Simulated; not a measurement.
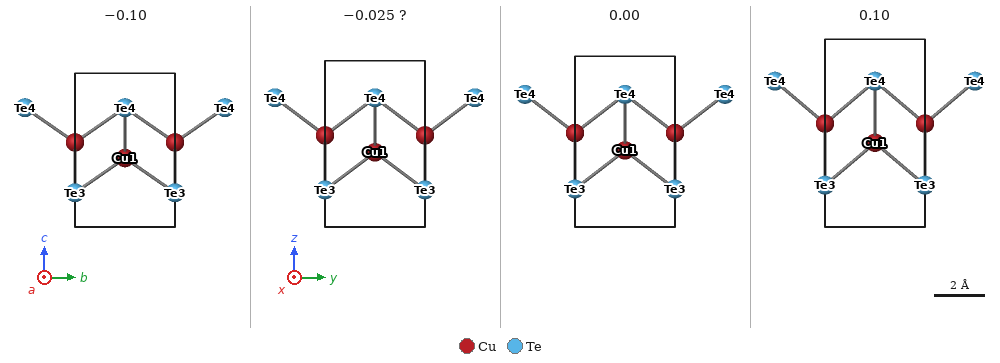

Crystalline CuTe (Pmmn): the cell is strained along z alone, with the atoms kept at their fractional coordinates. x, y and z are the Cartesian axes of the input. A ball-and-stick model of the cell of the calculation, seen along the a axis.

These are results of an electronic-structure code, DFT PBEsol, scalar-relativistic, plane waves, PAW, not measurements. Set-up: plane-wave cutoff 420 eV; k-point mesh 16 × 12 × 8; occupations gaussian; smearing width 0.15 eV; no spin polarisation. Energies (free energies at the smearing named) are counted from the cell as listed in its source, which wasn't relaxed.

| strain | ΔE (meV/atom) |
| --- | --- |
| −0.1000 | 120.7 |
| −0.0750 | 69.9 |
| −0.0500 | 33.9 |
| −0.0250 | ? |
| 0.0000 | 0.0 |
| 0.0250 | −0.9 |
| 0.0500 | 7.0 |
| 0.0750 | 22.5 |
| 0.0875 | 32.8 |
| 0.1000 | 44.6 |

**Estimate the missing energy from the other rows, and compare with the calculation.**

A straight line between the two neighbours gives 16.9 meV/atom. A cubic through the four nearest rows (−0.0750, −0.0500, 0.0000, 0.0250) gives, with Lagrange weights, (−0.1667)(69.9) + (0.6667)(33.9) + (0.6667)(0.0) + (−0.1667)(−0.9) = 11.1 meV/atom. The calculation gives 11.1 meV/atom, so the cubic is right to the digits shown and the straight line 5.8 meV/atom too high, as the curve bends upwards here.

The whole profile:

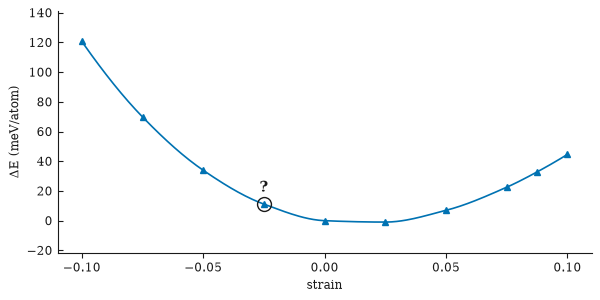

Limits of the set-up: without a dispersion correction the spacing of layers or molecules that only dispersion holds together is unreliable.

Cost: 9 of the runs behind this (PBEsol single point; inputs of 4 atoms) took 51 to 86 s of wall time each (median 59 s), on one thread of Arm Neoverse V2. Launch command: `dft run input.yaml --threads 1 --pin off --max-ram 2560MiB --backend cpu --events-out ev --progress --plain --runs-dir out`. The hosts were shared, and the program was a development build.
